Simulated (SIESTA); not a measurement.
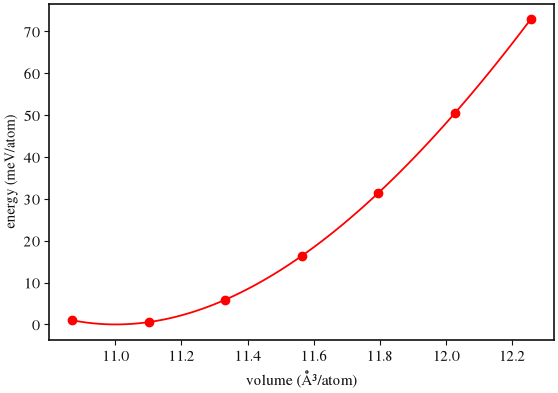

The picture above shows the energy against volume.

Computed with SIESTA 5.4.2: DFT in numerical atomic orbitals with pseudopotentials, no spin polarisation; energies at scaled volumes of the given cell, shape and fractions fixed, counted from the fit's minimum, third-order Birch-Murnaghan fit. Level: LDA.

For which of these solids was it computed?
A. GaN, P6_3mc (No. 186)
B. Au, Cmcm (No. 63)
C. HfO₂, P4_2/mnm (No. 136)

Answer. A, GaN: energy from 0.56 meV/atom to 73.03 meV/atom, V0 11 Å³/atom, B0 200 GPa. The others give: HfO₂, energy from 0.61 meV/atom to 38.60 meV/atom, V0 12.28 Å³/atom, B0 240 GPa; Au, energy from 1 meV/atom to 104 meV/atom, V0 16.77 Å³/atom, B0 187 GPa.

For Au, limits of the calculation: mulliken charges mean little with such far-reaching orbitals; short basis over semicore shells; spin-orbit coupling left out, heavy elements; the atomic fractions, and in a volume scan the shape, are frozen while scaling, which makes layered, chain and framework solids too stiff.

For GaN, limits of the calculation: mulliken charges mean little with such far-reaching orbitals; the atomic fractions, and in a volume scan the shape, are frozen while scaling, which makes layered, chain and framework solids too stiff.

For HfO₂, limits of the calculation: mulliken charges mean little with such far-reaching orbitals; short basis over semicore shells; the atomic fractions, and in a volume scan the shape, are frozen while scaling, which makes layered, chain and framework solids too stiff.

Run times: 3 timed runs behind this (LDA equation of state; inputs of 2 to 8 atoms) took 3.7 to 28 min of wall time each, on one thread of Arm Neoverse V1 or Intel Xeon 6975P-C (Granite Rapids). The hosts were shared with other jobs, which can slow a run.
